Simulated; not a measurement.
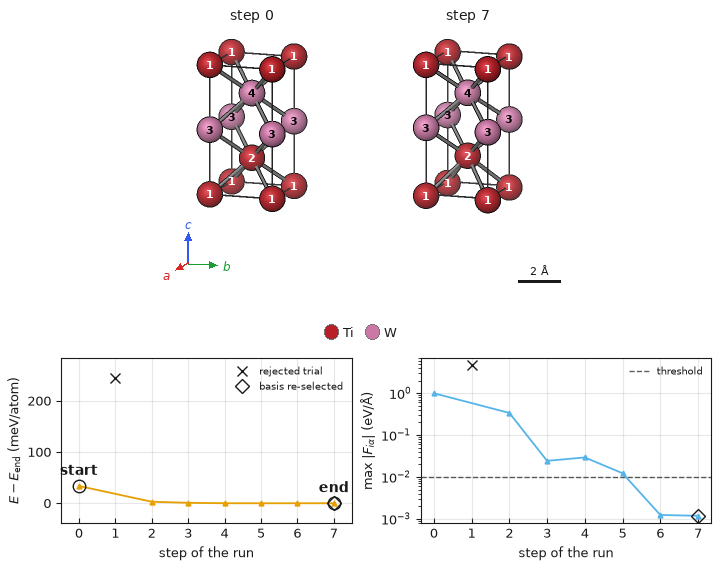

First and last geometry of a relaxation of solid TiW (set up in P4/nmm), with the history of the run. The picture is a ball-and-stick view of the cell of the calculation, seen slightly off an axis.

Case: superlattice of 2 and 2 planes along [0 0 1].

Level of theory: DFT PBEsol, scalar-relativistic, plane waves, PAW. Settings: plane-wave cutoff 420 eV; k-point mesh 12 × 12 × 6; occupations gaussian; smearing width 0.1 eV; no spin polarisation; cell and atoms relaxed; force threshold 0.01 eV/Å; at most 45 steps.

Did the run converge, and what did it change?

Answer. It converged. After 5 accepted moves (7 points after the start) the energy has fallen by 33.7 meV per atom. The largest force component goes from 1 to 0.0012 eV/Å. Pressure: −5.34 GPa at the start and 0.00 GPa at the end. The line search rejected the trial step at point 1 of the run, counted from 0. At 1 point the geometry stayed and the basis and grid were re-selected for the new cell (energy shift of less than 0.05 meV per atom at most each time). The largest moves relative to the cell, 0.077 Å, are those of Ti1 and Ti2. Ti2 goes along +c. Largest moves by element: Ti 0.077 Å, W 0.046 Å. The drawn cell changes as follows: a = b 3.182 → 3.145 Å (−1.2 %), c 6.365 → 6.436 Å (+1.1 %); the volume changes by −1.2 %. Among the contacts that change: Ti1–W3 3.182 → 3.342 Å, Ti1–W3 (another image) 3.182 → 3.094 Å, Ti1–Ti2 2.756 → 2.839 Å, W3–W4 2.756 → 2.692 Å. The space group stays P4/nmm (No. 129). Cost: 58 s on 2 threads of Arm Neoverse V1 (shared host), peak memory 0.49 GiB.
